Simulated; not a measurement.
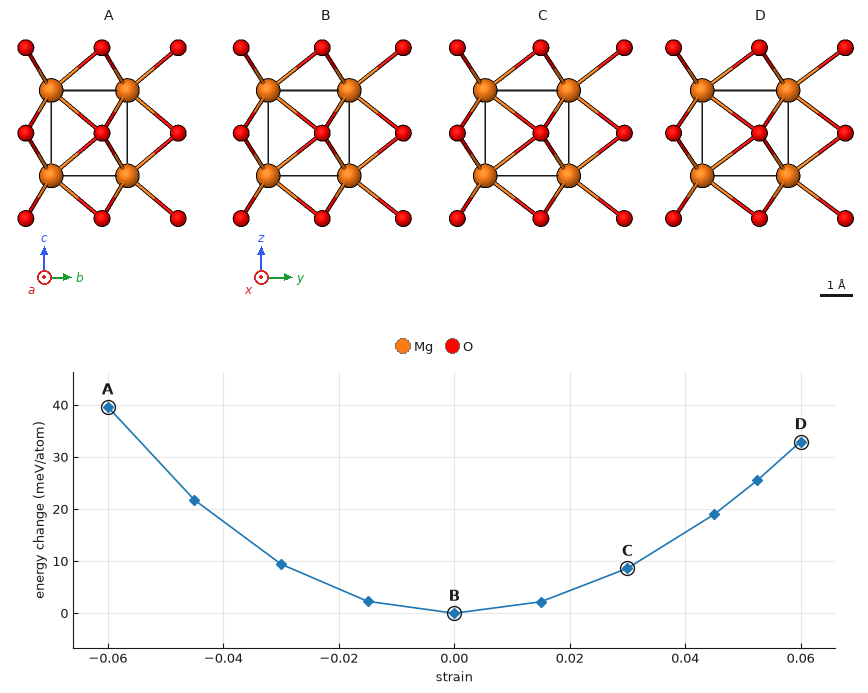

Crystalline MgO (P-6m2): the cell is strained along y alone, with the atoms kept at their fractional coordinates. x, y and z are the Cartesian axes of the input. The lettered frames are marked on the plot. The picture is a ball-and-stick view of the cell of the calculation, seen along the a axis.

Computed with DFT PBE, scalar-relativistic, plane waves, PAW. Set-up: plane-wave cutoff 420 eV; k-point mesh 12 × 12 × 8; occupations gaussian; smearing width 0.05 eV; no spin polarisation. Energies (free energies at the smearing named) are counted from the relaxed crystal.

Question: Describe the profile.

Answer: Of the computed points the lowest is at the strain 0.00, 0.0 meV/atom. The end points stand at 39.6 meV/atom (−0.06) and 33.0 meV/atom (0.06). The curvature at zero strain, (1/V) d²E/dε², is about 320 GPa; it is C₂₂ with clamped ions. The distortion takes the space group from P-6m2 to Amm2. At the strain −0.06 the cell of the drawing goes b 2.938 → 2.807 Å, γ 120.0° → 121.6°.

Timing: 10 of the runs behind this (PBE single point; inputs of 2 atoms) needed 1 to 3.4 s of wall time each (median 2.3 s), on one thread of Intel Xeon 6975P-C (Granite Rapids). The hosts were shared, so the times are rough. The program was a development build.
